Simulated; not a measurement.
## Density-of-states calculation, with input and output: HfSeS

HfSeS (3 atoms in the cell), computed with DFT PBE0 form with exact-exchange fraction 0.05, scalar-relativistic, plane waves, PAW, no spin polarisation.

The structure derives from a Materials Project entry. Figures and captions count atoms from 1; the log counts them from 0 in places.

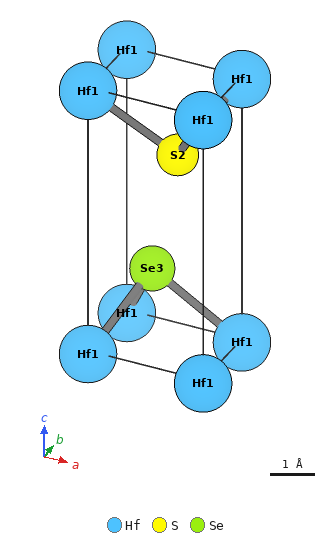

The structure as given in the input (ball-and-stick view of the cell of the calculation, seen slightly off an axis; atoms are numbered from 1 in the order of the input). An atom can appear more than once, as a periodic image. Near neighbours in the periodic cell (some may lie outside the picture): Hf has 3 S at 2.55 Å and 3 Se at 2.69 Å; S has 3 Hf at 2.55 Å; Se has 3 Hf at 2.69 Å.

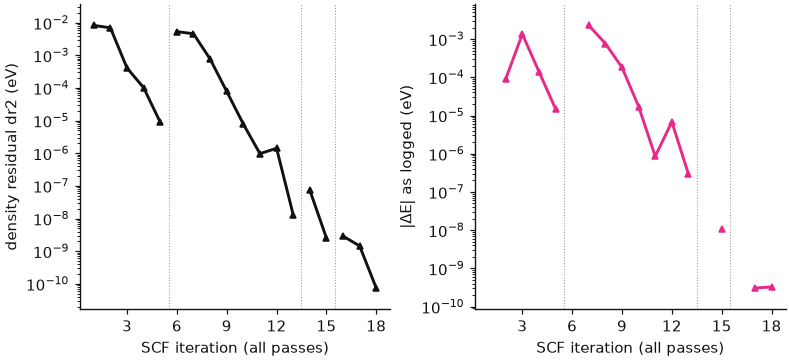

Convergence of the self-consistent field: density residual dr2 and size of the energy change against the SCF iteration. The run starts with a semilocal functional; after that each stretch between dotted lines is one SCF of the hybrid functional between two exact rebuilds of the exchange operator by the outer loop. Early passes are stopped at a loose threshold. The passes take 5, 8, 2 and 3 iterations.

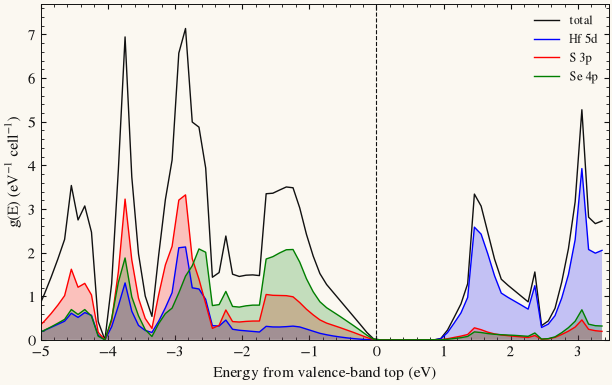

Density of states (projected on Löwdin-orthogonalised atomic shells), with energies from the valence-band top. There is a gap of 0.92 eV on the k-point mesh.

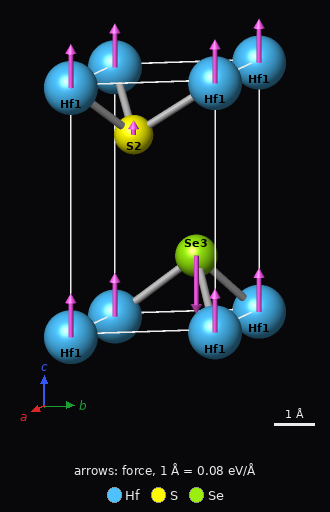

Forces on the atoms as pink arrows (ball-and-stick view of the cell of the calculation, seen slightly off an axis; atoms are numbered from 1 in the order of the input). The largest act on Se3 (0.12 eV/Å); Hf1 (0.09 eV/Å). The geometry is not a stationary point of this energy.

These pictures come from the run below.

## Input file
```yaml
crystal:
  lattice:
    - [3.696469378, 0.0, 0.0]
    - [-1.848234689, 3.2012363857, 0.0]
    - [0.0, 0.0, 6.3021198438]
  atoms:
    - { symbol: Hf, position: [0.0, 0.0, 0.9875763572] }
    - { symbol: S, position: [0.6666666667, 0.3333333333, 0.766306186] }
    - { symbol: Se, position: [0.3333333333, 0.6666666667, 0.2461174568] }
basis:
  ecutwfc: 420
  ecutrho_ratio: 4
kpoints:
  mp_grid: { grid: [4, 4, 2] }
hamiltonian:
  xc: { exchange: pbe, correlation: pbe, exx: { coeff: 0.05 } }
scf:
  occupations: { method: gaussian, width: 0.05 }
  n_extra_bands: 11
output:
  forces: true
  stress: true
  eigenvalues: true
  populations: true
  dos: { projected: true, de: 0.02 }
```

Command:
```bash
dft run input.yaml --threads 4 --pin off --max-ram 8192MiB --backend cpu --events-out ev --progress --plain --runs-dir out
```

## The program's output
```
Warning: output.stress: scf.convergence.dr2_threshold = 1e-7 eV (the SCF's general default) is looser than the 3e-10 eV advised for a printed stress (1e-10 eV for each atom of the cell: 3). What an SCF threshold leaves in a stress goes as its square root, and in the free energy as the threshold itself, and one threshold admits the most on a small cell: of the crystals measured, under no hybrid functional and no lock of the moments, on runs that ended without the residual-converged pass, on stresses that held no estimate of that error, the worst erred by over 100 MPa in a component at 1e-7 eV an atom and by under 5 at 1e-10. Set scf.convergence.dr2_threshold to 3e-10 eV or tighter. The threshold is an SCF's pass mark: one that does not reach it within its budget of iterations ends unconverged, or closes short of it on a stop that the run arms, and scf.convergence.dr2_threshold's page says what that costs each kind of run
Warning: output.stress: scf.exx.energy_threshold = 1e-6 eV is looser than the 3e-8 eV advised for a stress under a hybrid functional (1e-8 eV for each atom of the cell: 3). Every SCF of the exchange loop can meet its threshold on dr2 while the loop round them stops early: no threshold on dr2 bounds what that leaves in the stress. Set scf.exx.energy_threshold to 3e-8 eV or tighter. The threshold is the loop's pass mark: a loop that does not reach it within its budget of cycles ends unconverged, and scf.exx.energy_threshold's page has the law
scf.n_extra_bands = 11 over 24 filled bands (N_el = 48.0): the run solves 35 bands
Engine: dft, aarch64-unknown-linux-gnu
Pseudopotentials: kind: paw
Pseudopotential: Hf, paw, valence charge 26, recommended cutoff 420 eV (normal), Hf.paw
Pseudopotential: S, paw, valence charge 6, recommended cutoff 420 eV (normal), S.paw
Pseudopotential: Se, paw, valence charge 16, recommended cutoff 420 eV (normal), Se.paw
Functional definition: unnamed
  parameter a_1 = 0.05
  exchange = (1 - a_1)*pbe_x + a_1*exact_x
  correlation = pbe_c
Crystal: 3 atoms, lattice volume = 74.575 Å³
Basis set: ecut = 420 eV, 1461 PW (Γ), exchange–correlation on 50×50×90 points (8 copies of the dense FFT grid, shifted against one another)
Bands: 35, of which v1, the nominal top of the filled ones, is band 24 counted from 1 (23 counted from 0)
Symmetry: 6 space group operations
Space group: P3m1 (ITA 156), of the structure as read, at distance tolerance 4.2e-5 Å
k-points: 8 of 32 (time reversal used)
Non-local potential: Hf, projectors of the file, l = 0: 3, l = 1: 2, l = 2: 2, l = 3: 3
Non-local potential: S, projectors of the file, l = 0: 2, l = 1: 2, l = 2: 2
Non-local potential: Se, projectors of the file, l = 0: 2, l = 1: 2, l = 2: 3, l = 3: 1
PAW form: soft (Blöchl's): semilocal exchange-correlation on the pseudo side does not see the compensation charge
PAW frozen core: Hf, regenerated for the run's functional, and the local potential with it (the file was generated under x = pbe(κ = 0.804, μ = 0.2195149727645171), c = pbe(β = 0.06672455060314922))
PAW frozen core: S, regenerated for the run's functional, and the local potential with it (the file was generated under x = pbe(κ = 0.804, μ = 0.2195149727645171), c = pbe(β = 0.06672455060314922))
PAW frozen core: Se, regenerated for the run's functional, and the local potential with it (the file was generated under x = pbe(κ = 0.804, μ = 0.2195149727645171), c = pbe(β = 0.06672455060314922))
PAW one-centre angular grid: Hf, 590 points (default); XC on 64 Gauss nodes
PAW one-centre angular grid: S, 110 points (default); XC on 64 Gauss nodes
PAW one-centre angular grid: Se, 590 points (default); XC on 64 Gauss nodes
Initial density: superposition of atomic densities (neutral atoms: chi_scale 0, normalization atom), corrected by the library's trained network
Initial wavefunctions: pseudopotential atomic-orbital guess
Functional: x = pbe(κ = 0.804, μ = 0.2195149727645171), c = pbe(β = 0.06672455060314922), warm-up for x = 0.95 pbe(κ = 0.804, μ = 0.2195149727645171) + 0.05 exact, c = pbe(β = 0.06672455060314922)
SCF iter   1: F=—  HF=-22096.758584 eV  |F-HF|=—  |Δ(HF+E_count)|=         —  Δρ=2.44e-3  dr2=8.28e-3  ethr=1.77e-3  ⟨swp⟩=10.1  Hψ=1212  notcnv=0
preconditioner: auto → none  [insulator: Δε(μ)=0.689 eV  Ē_g=14.939 eV  σ=0.050 eV  W_gap=1.00  n_scr=22 (ndim 8)  ℏωp=23.6 eV  f_vac=0.144  D(μ)=0.00/eV (n_scr^D=0)]
SCF iter   2: F=—  HF=-22096.758674 eV  |F-HF|=—  |Δ(HF+E_count)|=   8.99e-5  Δρ=1.82e-3  dr2=6.97e-3  ethr=1.72e-5  ⟨swp⟩=4.6  Hψ=742  notcnv=0  defer=10
iter 3 solved again at ethr=8.50e-7 eV; its pass at ethr=1.45e-5 eV (dr2=4.08e-4 eV) is discarded
SCF iter   3: F=—  HF=-22096.757322 eV  |F-HF|=—  |Δ(HF+E_count)|=   1.35e-3  Δρ=7.71e-4  dr2=4.09e-4  ethr=8.50e-7  ⟨swp⟩=2.0  Hψ=1036  notcnv=0
SCF iter   4: F=—  HF=-22096.757463 eV  |F-HF|=—  |Δ(HF+E_count)|=   1.41e-4  Δρ=3.22e-4  dr2=1.02e-4  ethr=8.50e-7  ⟨swp⟩=3.0  Hψ=504  notcnv=0
SCF iter   5: F=-22096.757482 eV  HF=-22096.757478 eV  |F-HF|=4.34e-6  |Δ(HF+E_count)|=   1.50e-5  Δρ=1.25e-4  dr2=8.90e-6  ethr=2.12e-7  ⟨swp⟩=3.0  Hψ=495  notcnv=0
SCF 1 stopped early in 5 iterations: F = -22096.757482 eV  dr2 = 8.90e-6
  greatest PAW one-centre occupation: 1.000 electrons in one spin orbital (limit 2), on the Se atom at site 2 (counted from 0), in its partial waves of l = 2
Initial density: handed on by an earlier stage of this run
Initial wavefunctions: those handed on with the density
Functional: x = 0.95 pbe(κ = 0.804, μ = 0.2195149727645171) + 0.05 exact, c = pbe(β = 0.06672455060314922)
Frozen-core exchange: fock
SCF iter   1: F=—  HF=-22096.830129 eV  |F-HF|=—  |Δ(HF+E_count)|=         —  Δρ=1.60e-3  dr2=5.33e-3  ethr=1.85e-7  ⟨swp⟩=8.9  Hψ=1326  notcnv=0
preconditioner: auto → none  [insulator: Δε(μ)=0.948 eV  Ē_g=15.710 eV  σ=0.050 eV  W_gap=1.00  n_scr=22 (ndim 8)  ℏωp=23.6 eV  f_vac=0.145  D(μ)=0.00/eV (n_scr^D=0)]
SCF iter   2: F=—  HF=-22096.827851 eV  |F-HF|=—  |Δ(HF+E_count)|=   2.28e-3  Δρ=1.35e-3  dr2=4.59e-3  ethr=1.85e-7  ⟨swp⟩=4.2  Hψ=907  notcnv=0
SCF iter   3: F=—  HF=-22096.827087 eV  |F-HF|=—  |Δ(HF+E_count)|=   7.64e-4  Δρ=6.19e-4  dr2=7.73e-4  ethr=1.85e-7  ⟨swp⟩=4.0  Hψ=792  notcnv=0
SCF iter   4: F=—  HF=-22096.827267 eV  |F-HF|=—  |Δ(HF+E_count)|=   1.81e-4  Δρ=2.84e-4  dr2=7.86e-5  ethr=1.85e-7  ⟨swp⟩=3.8  Hψ=618  notcnv=0
SCF iter   5: F=—  HF=-22096.827250 eV  |F-HF|=—  |Δ(HF+E_count)|=   1.72e-5  Δρ=1.43e-4  dr2=7.84e-6  ethr=1.62e-7  ⟨swp⟩=2.0  Hψ=472  notcnv=0
SCF iter   6: F=—  HF=-22096.827249 eV  |F-HF|=—  |Δ(HF+E_count)|=   8.59e-7  Δρ=3.51e-5  dr2=9.71e-7  ethr=1.40e-8  ⟨swp⟩=3.1  Hψ=644  notcnv=0
SCF iter   7: F=—  HF=-22096.827256 eV  |F-HF|=—  |Δ(HF+E_count)|=   6.80e-6  Δρ=2.36e-5  dr2=1.42e-6  ethr=1.02e-9  ⟨swp⟩=4.4  Hψ=687  notcnv=0  defer=2
SCF iter   8: F=-22096.827256 eV  HF=-22096.827256 eV  |F-HF|=6.65e-9  |Δ(HF+E_count)|=   2.92e-7  Δρ=2.83e-6  dr2=1.32e-8  ethr=1.02e-9  ⟨swp⟩=3.0  Hψ=503  notcnv=0
SCF 2 converged in 8 iterations: F = -22096.827256 eV  dr2 = 1.32e-8
  Residual-converged pass: ⟨swp⟩=3.0  Hψ=658  notcnv=0  max |occ|·‖R‖ = 5.5e-6 eV (tolerance 6.7e-6 eV)  dr2=1.23e-8  dr2_onsite=4.76e-10  max |Δocc| = 1.3e-44
hybrid outer 1: dexx = +2.095e-4 eV, tail = 2.21e-6 eV
Frozen-core exchange: fock
SCF iter   1: F=—  HF=-22096.827256 eV  |F-HF|=—  |Δ(HF+E_count)|=         —  Δρ=7.03e-6  dr2=7.44e-8  ethr=2.30e-8  ⟨swp⟩=6.4  Hψ=621  notcnv=0
preconditioner: auto → none  [insulator: Δε(μ)=0.916 eV  Ē_g=15.664 eV  σ=0.050 eV  W_gap=1.00  n_scr=22 (ndim 8)  ℏωp=23.6 eV  f_vac=0.145  D(μ)=0.00/eV (n_scr^D=0)]
SCF iter   2: F=-22096.827256 eV  HF=-22096.827256 eV  |F-HF|=1.93e-9  |Δ(HF+E_count)|=   1.10e-8  Δρ=1.81e-6  dr2=2.54e-9  ethr=1.40e-10  ⟨swp⟩=3.0  Hψ=521  notcnv=0
SCF 3 converged in 2 iterations: F = -22096.827256 eV  dr2 = 2.54e-9
  Residual-converged pass: ⟨swp⟩=4.0  Hψ=796  notcnv=0  max |occ|·‖R‖ = 5.0e-7 eV (tolerance 5.4e-7 eV)  dr2=2.68e-9  dr2_onsite=5.33e-10  max |Δocc| = 1.2e-45
hybrid outer 2: dexx = +8.224e-10 eV, tail = 6.27e-9 eV, Δε = 3.37e-4 eV (about 7.04e-5 eV left of the loop's levels), ΔF = 4.02e-4 eV/Å (tail 1.05e-3)
Frozen-core exchange: fock
SCF iter   1: F=—  HF=-22096.827256 eV  |F-HF|=—  |Δ(HF+E_count)|=         —  Δρ=1.97e-6  dr2=2.90e-9  ethr=6.53e-11  ⟨swp⟩=6.9  Hψ=749  notcnv=0
preconditioner: auto → none  [insulator: Δε(μ)=0.917 eV  Ē_g=15.664 eV  σ=0.050 eV  W_gap=1.00  n_scr=22 (ndim 8)  ℏωp=23.6 eV  f_vac=0.145  D(μ)=0.00/eV (n_scr^D=0)]
SCF iter   2: F=—  HF=-22096.827256 eV  |F-HF|=—  |Δ(HF+E_count)|=  3.06e-10  Δρ=9.16e-7  dr2=1.44e-9  ethr=6.00e-12  ⟨swp⟩=3.0  Hψ=516  notcnv=0
SCF iter   3: F=-22096.827256 eV  HF=-22096.827256 eV  |F-HF|=0.00e0  |Δ(HF+E_count)|=  3.27e-10  Δρ=4.83e-7  dr2=7.41e-11  ethr=2.96e-12  ⟨swp⟩=3.0  Hψ=487  notcnv=0
SCF 4 converged in 3 iterations: F = -22096.827256 eV  dr2 = 7.41e-11
  Residual-converged pass: ⟨swp⟩=3.0  Hψ=588  notcnv=0  max |occ|·‖R‖ = 5.1e-7 eV (tolerance 5.4e-7 eV)  dr2=7.65e-11  dr2_onsite=3.80e-11  max |Δocc| = 8.9e-48
hybrid outer 3: dexx = +2.224e-11 eV, tail = 2.20e-10 eV, Δε = 7.88e-5 eV (about 1.94e-5 eV left of the loop's levels), ΔF = 3.17e-5 eV/Å (tail 1.97e-4)
hybrid SCF converged: 3 outer / 13 inner (+5 warm-up), last move |dexx| = 2.22e-11 eV, tail = 2.20e-10 eV
Stability not checked: this state was not tested for a lower state beside it, because the functional holds exact exchange (a hybrid, or Hartree-Fock), whose exchange loop this test does not read (fock_operator; see scf.lower_state_search)
Free energy (F): -22096.827256 eV
Frozen-core exchange: fock
Harris-Foulkes:  -22096.827256 eV  (|F-HF|=0.00e0)
Internal energy: -22096.827256 eV  (E = F + TS)
E sigma→0 (E₀):  -22096.827256 eV
Fermi energy:    9.607968 eV
--- Per-component energies (eV) ---
  E_band       = -616.449492
  E_kinetic    = 644.757943
  E_local      = -10820.951545  (includes V_loc(G=0)·N_el)
  E_nonlocal   = -1814.884703
  E_hartree    = 5105.151117
  E_xc         = -477.629887
  E_vxc        = -430.442572  (∫ρ·V_xc dr)
  E_exx        = -42.845459  (= α·E_x^exact, valence–valence)
  E_paw        = -9414.994833  (= ΣΔE_a)
  E_vpaw       = 1680.460510  (= ΣTr[D̂ρ^β])
  E_aug_tail   = -0.000569  (compensation charges beyond the density's cutoff)
  E_ewald      = -5275.422146
  E_core_change = -0.007173  (= ΣΔE_core)
  E_smearing   = -0.000000  (= −TS)
  E_closure    = 0.000000  (closes the sum)
  Σ components = -22096.827256   (vs F -22096.827256, Δ=-3.64e-12)
--- Forces (eV/Å), atoms counted from 1 ---
  atom   1  Hf    -0.00000000    -0.00000000     0.08911513
  atom   2  S     -0.00000000    -0.00000000     0.02941552
  atom   3  Se    -0.00000000     0.00000000    -0.11854275
  max |Σ_I F_I| component: 1.21e-5 eV/Å
--- Stress (GPa, compression-positive) ---
        1.419568      -0.000000      -0.000000
        0.000000       1.419568      -0.000000
       -0.000000      -0.000000       0.314282
  P = ⅓ Tr σ = 1.0511 GPa (10.511 kbar)
--- Band table (eV; the first three rows and the last of 8) ---
  k-point 0: bands = ["-54.0456", "-38.1806", "-38.1806", "-38.1771", "-38.1706", "-38.1706", "-22.4359", "-22.3313", "-22.3313", "-4.5112", "-4.0645", "-4.0045", "-3.9815", "-3.9815", "-3.9781", "-3.9781", "-3.9656", "-2.9392", "4.1252", "6.1374", "6.1374", "8.7495", "9.1503", "9.1503", "10.9973", "10.9973", "11.4934", "14.0102", "14.4472", "14.4472", "14.8940", "18.6532", "18.6532", "20.4862", "21.4245"]
  k-point 1: bands = ["-54.0456", "-38.1806", "-38.1806", "-38.1771", "-38.1706", "-38.1706", "-22.4359", "-22.3313", "-22.3313", "-4.3652", "-4.0707", "-4.0045", "-3.9816", "-3.9816", "-3.9781", "-3.9781", "-3.9656", "-3.1794", "4.9901", "6.1600", "6.1600", "7.1513", "9.0597", "9.0597", "10.9744", "10.9744", "11.7680", "14.7433", "14.7433", "14.9845", "16.1165", "18.0056", "18.7357", "18.7357", "20.8228"]
  k-point 2: bands = ["-54.0430", "-38.1806", "-38.1806", "-38.1768", "-38.1706", "-38.1702", "-22.4210", "-22.4132", "-22.3503", "-4.1294", "-4.0224", "-4.0001", "-3.9840", "-3.9808", "-3.9757", "-3.9738", "-3.7658", "-2.9824", "4.8351", "5.4918", "6.3335", "6.3925", "8.1511", "8.3996", "10.6049", "12.2150", "12.3557", "14.3303", "14.6058", "16.2776", "16.7707", "17.8866", "18.8740", "20.1810", "20.4963"]
  k-point 7: bands = ["-54.0405", "-38.1807", "-38.1805", "-38.1766", "-38.1704", "-38.1699", "-22.4649", "-22.4051", "-22.3991", "-4.0447", "-4.0047", "-3.9955", "-3.9873", "-3.9833", "-3.9826", "-3.9683", "-3.2011", "-2.9237", "4.6133", "5.1681", "5.9510", "6.7246", "6.9084", "7.5160", "11.4670", "11.8204", "12.9646", "14.2713", "15.3335", "16.5524", "17.3475", "17.5428", "18.1991", "20.2845", "20.3955"]
--- Löwdin populations: 3 sites ---
  site symbol       q [e]
     0     Hf     25.1959
     1      S      6.3533
     2     Se     16.3048
  spilling = 0.003042 (of n_electrons = 48.000000)
```

## File populations.tsv
```
# site	symbol	l	j	q
# orbitals = lowdin
# n_electrons = 48.000000
# spilling = 0.003042
0	Hf	0_5S	-	1.978842
0	Hf	0_6S	-	0.581060
0	Hf	1_5P	-	5.996737
0	Hf	2_5D	-	2.640815
0	Hf	3_4F	-	13.998440
1	S	0_3S	-	1.731339
1	S	1_3P	-	4.621943
2	Se	0_4S	-	1.793643
2	Se	1_4P	-	4.511337
2	Se	2_3D	-	9.999815
```

## Results in brief

| quantity | value |
| --- | --- |
| outcome | converged |
| space group (tolerance 0.01 Å) | P3m1 (156) |
| electrons treated | 48 |
| free energy | −22096.8273 eV |
| Fermi energy | 9.608 eV |
| gap on the k-point mesh | 0.92 eV |
| pressure | 1.05 GPa |
| largest force (length of the vector) | 0.119 eV/Å |
| hardware | 4 threads of Arm Neoverse V1, 24 GiB of memory available, shared host |
| wall time | 12 s (CPU time 41 s) |
| peak memory | 0.93 GiB |

Warnings of the run: the exchange loop's threshold is looser than advised for the stress; the SCF threshold is looser than advised for the printed stress. Spin–orbit coupling is left out, which matters for Hf.
